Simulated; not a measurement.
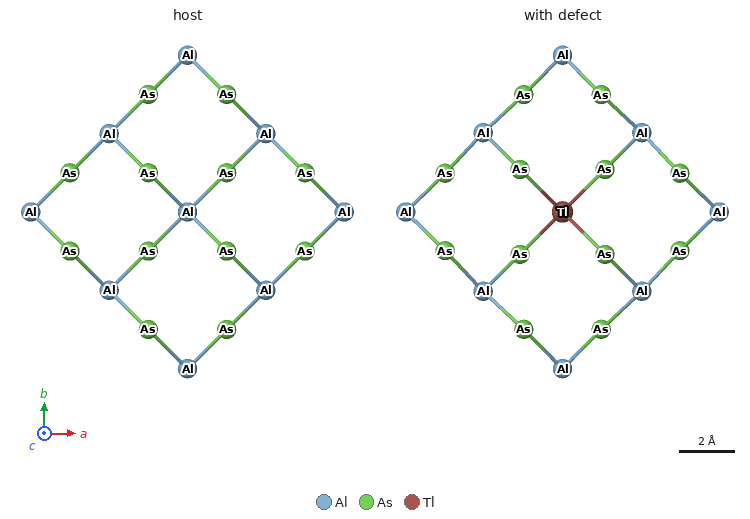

Left: perfect AlAs. Right: the same region with one point defect, after relaxing the atoms in a supercell of 32 sites. A ball-and-stick model of the atoms within 6.0 Å of one point, in a slice 5.0 Å thick across the line of sight, seen along the c axis.

These are results of an electronic-structure code, DFT PBE, scalar-relativistic, plane waves, PAW, not measurements. (plane-wave cutoff 420 eV; k-point mesh 2 × 2 × 2; occupations gaussian; smearing width 0.01 eV; mesh shifted by (0.5, 0.5, 0.5); collinear spin) The cell is small and the k-mesh coarse, so the numbers are rough. A uniform background neutralises the charged cell. The axes drawn are those of the host's conventional cell.

Q: What kind of defect was made?

A: An aluminium atom is replaced by thallium.

The charge state of the cell is +1.

Q: How does the lattice respond?

A: In the host the Al atom has 4 As at 2.48 Å; the Tl atom ends with 4 As at 2.69 Å. Of the host's atoms, an arsenic atom moves furthest from its site, by 0.21 Å.

Wall time of the runs with 32 atoms in the input, where recorded: PBE single point, 13 s; PBE relaxation, 2.2 min. They ran on 4 threads of Arm Neoverse V1. The times give a sense of scale, and aren't a controlled comparison. The machines were shared with other jobs. The program was a development build.
